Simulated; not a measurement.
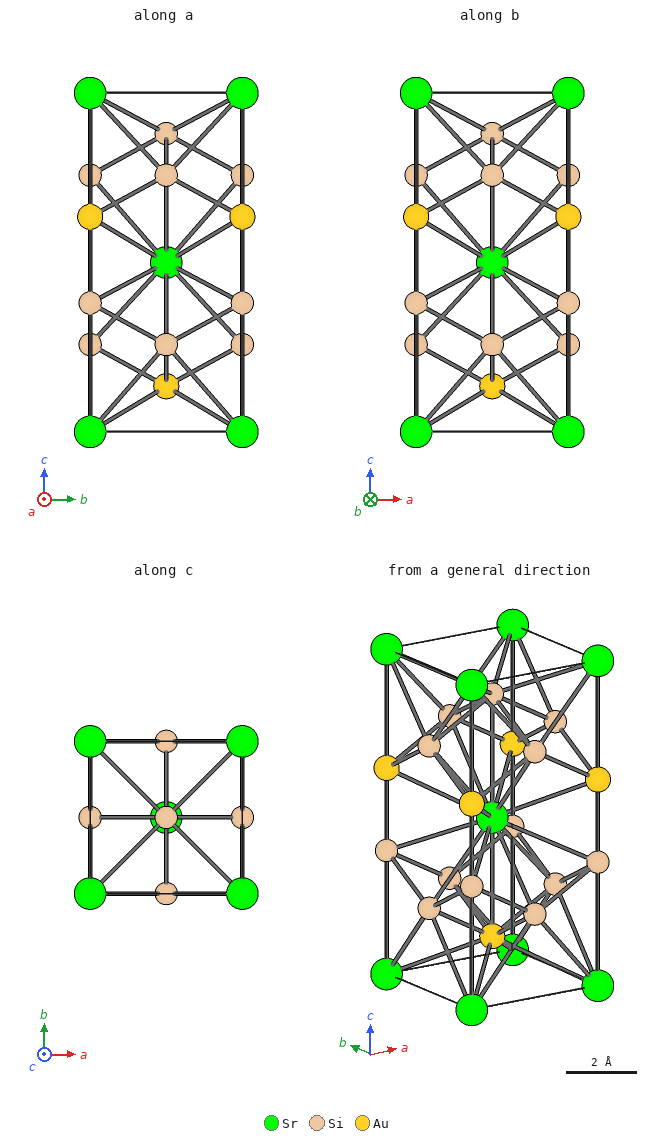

Structure drawing (ball-and-stick), viewed along the a axis, along the b axis, along the c axis and from a general direction. Thin lines show the conventional unit cell, with boundary atoms drawn in all their periodic places.

Cell dimensions are a = 4.405 Å, b = 4.405 Å, c = 9.804 Å, α = 90.00°, β = 90.00°, γ = 90.00°.

> Determine the stoichiometry.

SrSi₃Au. The cell holds 2 Sr, 6 Si, 2 Au, counting shared atoms by their share.

> Identify the Bravais lattice.

Body-centred tetragonal.

> How many neighbours does Sr have, and of what kind?

13 Si and five Au (about 3.2 to 3.7 Å to Si, 3.4 to 3.6 Å to Au).

It goes back to a structure listed in the Materials Project. Earlier steps of the study, as a rule a relaxation of our own, may have changed the cell and positions, so they can lie some per cent off the listed ones. A calculation with the program used it as input.

A run of the PBEsol single point behind this (5 atoms in its input) took 72 s on 2 threads of Intel Xeon 6975P-C (Granite Rapids), with a peak memory of 1.1 GiB. The host was shared, and the program was a development build.
